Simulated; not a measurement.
Given this structure:

```
Se Fe
1.0
    12.70369    0.00000    0.00000
     0.00000    3.54100    0.00000
    -2.85987    0.00000    5.51003
Se Fe
8 6
Direct
  0.11110 0.00000 0.44770
  0.38890 0.50000 0.55230
  0.13770 0.50000 0.97470
  0.36230 0.00000 0.02530
  0.61110 0.50000 0.44770
  0.88890 0.00000 0.55230
  0.63770 0.00000 0.97470
  0.86230 0.50000 0.02530
  0.25710 0.00000 0.30020
  0.24290 0.50000 0.69980
  0.00000 0.00000 0.00000
  0.75710 0.50000 0.30020
  0.74290 0.00000 0.69980
  0.50000 0.50000 0.00000
```

**What does this file describe?**

This is Fe$_{3}$Se$_{4}$. Space group C2/m (No. 12), lattice base-centred monoclinic. The cell has 14 atoms, namely 6 Fe, 8 Se. Fe sits among six Se in a distorted octahedral arrangement at 2.42 to 2.61 Å. Se takes two kinds of site: 4i with four Fe at 2.42 to 2.47 Å; 4i with five Fe at 2.54 to 2.61 Å. The bonds build a three-dimensional framework.

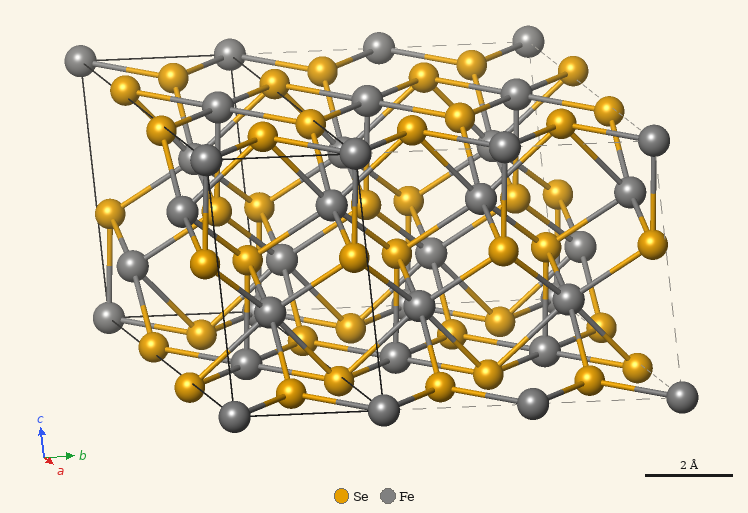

Drawn in the ball-and-stick manner and seen slightly off an axis. A 1×3×1 array of cells is drawn; the conventional unit cell has the solid edges. Colours: iron grey, selenium orange.

The cell started as a structure as deposited in the Crystallography Open Database. Earlier steps of the study may have refined or changed the cell and positions. It went into a calculation with the program.

At this level of theory the cell isn't at rest (force components up to 0.9 eV/Å), so its distances can differ from those at equilibrium, the more so the softer the solid.

The run behind this (7 atoms in its input) took 9.7 s of wall time on 2 threads (processor not recorded). The program was a development build.
